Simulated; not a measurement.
# Zn2InGaO5: what the fields show

```
Zn In Ga O
1.0
     3.34611    0.00000    0.00000
    -1.67306    2.89782    0.00000
     0.00000    0.00000   22.74547
Zn In Ga O
4 2 2 10
Direct
  0.33333 0.66667 0.63543
  0.33333 0.66667 0.86457
  0.66667 0.33333 0.13543
  0.66667 0.33333 0.36457
  0.00000 0.00000 0.50000
  0.00000 0.00000 0.00000
  0.00000 0.00000 0.75000
  0.00000 0.00000 0.25000
  0.33333 0.66667 0.54814
  0.00000 0.00000 0.66220
  0.33333 0.66667 0.75000
  0.00000 0.00000 0.83780
  0.33333 0.66667 0.95186
  0.66667 0.33333 0.04814
  0.00000 0.00000 0.16220
  0.66667 0.33333 0.25000
  0.00000 0.00000 0.33780
  0.66667 0.33333 0.45186
```

Space group P6₃/mmc; a cell that goes back to a database of computed crystals (as listed there, or changed since), not necessarily the ambient phase.

All numbers below come from DFT, PBE, plane-wave PAW, default files, scalar-relativistic, frozen cores.

The density is the valence pseudo-density of a PAW calculation; it isn't the true density close to the nuclei.

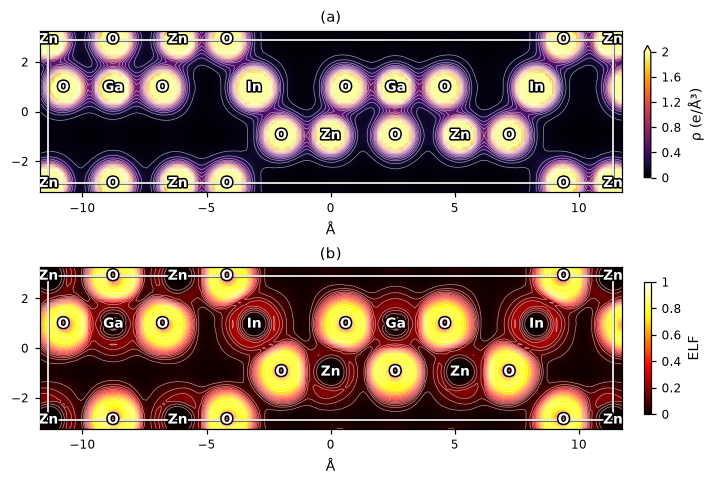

Figure 1. (a) valence pseudo-density; (b) electron localisation function on the (110) plane of the conventional cell.

Question: Describe what can be read from this map.

Answer:
- The section cuts through Zn, In, Ga and O sites.
- Ga–O (1.93 Å): the density is about 0.68 e/Å³ at the midpoint; the ELF peaks at about 0.80 in the valence shell of O, 0.6 Å from its nucleus, and is about 0.35 at the midpoint.
- Zn–O (1.99 Å): ρ is about 0.58 e/Å³ halfway; the ELF peaks at about 0.85 in the valence shell of O, 0.6 Å from its nucleus, and is about 0.25 at the midpoint; no localised pair shows between them.
- In–O (2.22 Å): ρ is about 0.46 e/Å³ halfway; the ELF peaks at about 0.85 in the valence shell of O, 0.6 Å from its nucleus, and is about 0.15 at the midpoint (no shared electron pair shows on this line).
- Ga–O (2.00 Å): ρ is about 0.61 e/Å³ halfway; the ELF peaks at about 0.85 in the valence shell of O, 0.6 Å from its nucleus, and is about 0.35 at the midpoint.
- Zn–O (2.03 Å): ρ is about 0.53 e/Å³ halfway; the ELF peaks at about 0.85 in the valence shell of O, 0.6 Å from its nucleus, and is about 0.25 at the midpoint; no localised pair shows between them.
- Between the atoms the lowest density in this plane is 0.01 e/Å³.

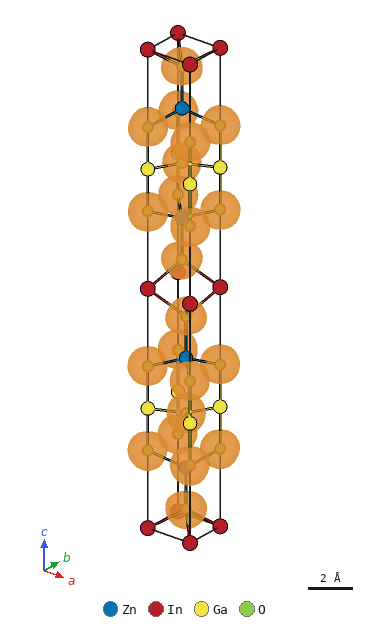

Figure 2. Isosurface of the ELF at 0.6 (orange), seen at an oblique angle. Core shells and regions of very low density are left out. Sticks mark near contacts.

Question: Identify the bonds, lone pairs and shells in this picture.

Answer: At this value the surface marks out ten regions wrapped around O (the valence shell of each), counted in one cell of 18 atoms. Regions shared between cells count once.

Question: Does the calculation make it a metal, or give it a gap?

Answer: It is gapped, with a Kohn–Sham gap of 1.2 eV at the computed k-points, an upper bound to the gap of this method.

The run behind this (18 atoms in its input) took 13 s (wall time) on one thread of Intel Xeon 6975P-C (Granite Rapids), with a peak memory of 0.62 GiB. Command: `dft run input.yaml --threads 1 --pin off --max-ram 3072MiB --backend cpu --events-out ev --progress --plain --runs-dir out`. The host was shared with other jobs. The program was a development build.
